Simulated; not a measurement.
The calculation's input:

```
crystal:
  lattice:
    - [4.99, 0.0, 0.0]
    - [0.0, 3.72, 0.0]
    - [0.0, 0.0, 7.03]
  atoms:
    - { symbol: Si, position: [0.286, 0.75, 0.614] }
    - { symbol: Si, position: [0.714, 0.25, 0.386] }
    - { symbol: Si, position: [0.214, 0.25, 0.114] }
    - { symbol: Si, position: [0.786, 0.75, 0.886] }
    - { symbol: Ni, position: [0.958, 0.75, 0.203] }
    - { symbol: Ni, position: [0.042, 0.25, 0.797] }
    - { symbol: Ni, position: [0.542, 0.25, 0.703] }
    - { symbol: Ni, position: [0.458, 0.75, 0.297] }
    - { symbol: Ni, position: [0.825, 0.75, 0.563] }
    - { symbol: Ni, position: [0.175, 0.25, 0.437] }
    - { symbol: Ni, position: [0.675, 0.25, 0.063] }
    - { symbol: Ni, position: [0.325, 0.75, 0.937] }
scf:
  occupations: { method: gaussian, width: 0.1 }
output:
  forces: true
  stress: true
  eigenvalues: true
  write_density: true
  write_potential: true
  elf: true
  volumetric_format: npy
kpoints:
  mp_grid: { grid: [10, 12, 6] }
hamiltonian:
  xc: pbesol
relax:
  f_tol: 0.003
  max_steps: 60
  cell: { stress_tol: 0.02 }
```

Run with:

```sh
dft run input.yaml --threads 8 --pin off --max-ram 24576MiB --backend cpu --events-out ev --progress --plain --runs-dir out
```

Below, planes, directions and counts refer to the conventional cell (a = 4.91 Å, b = 3.70 Å, c = 7.01 Å, α = 90.00°, β = 90.00°, γ = 90.00°).

The fields are those of the relaxed geometry.

Space group Pnma; computed without spin polarisation.

Computed with DFT PBEsol, scalar-relativistic, plane waves, PAW.

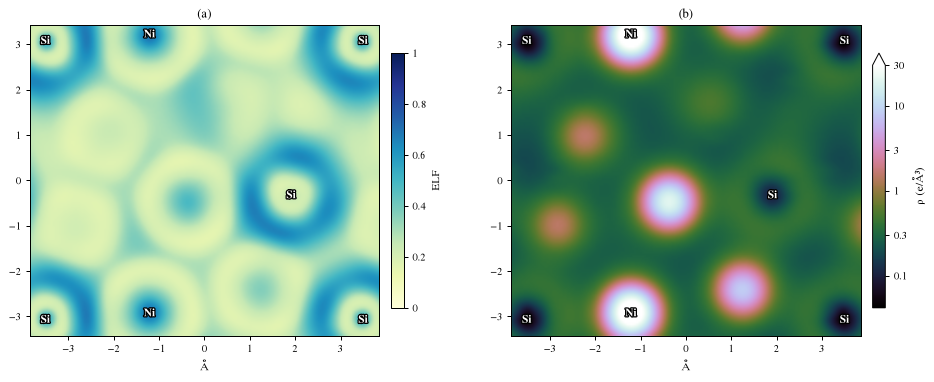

SiNi$_{2}$. (a) electron localisation function; (b) valence pseudo-density on the (110) plane of the conventional cell.

Core electrons are frozen (PAW), and the valence fields are smoothed inside the atomic spheres.

### What do the fields say about this system?

- The section cuts through Si and Ni sites.
- Atoms just off the plane (Ni, 0.4 Å away) can leave unmarked features too.
- Si–Ni (2.29 Å): the density is about 0.47 e/Å³ at the midpoint; the ELF peaks at about 0.70 in the valence shell of Si, 0.9 Å from its nucleus, and is about 0.45 at the midpoint.
- Between the atoms the lowest density in this plane is 0.18 e/Å³.
- The features right at Ni lie inside the PAW spheres, where the map follows smoothed inner orbitals and isn't to be read closely.

The PBEsol cell relaxation behind this (12 atoms in its input) needed 2.4 min of wall time on 8 threads of AMD EPYC 7R43 (Zen 3), with a peak memory of 1.9 GiB. The host was shared with other jobs. The program was a development build.
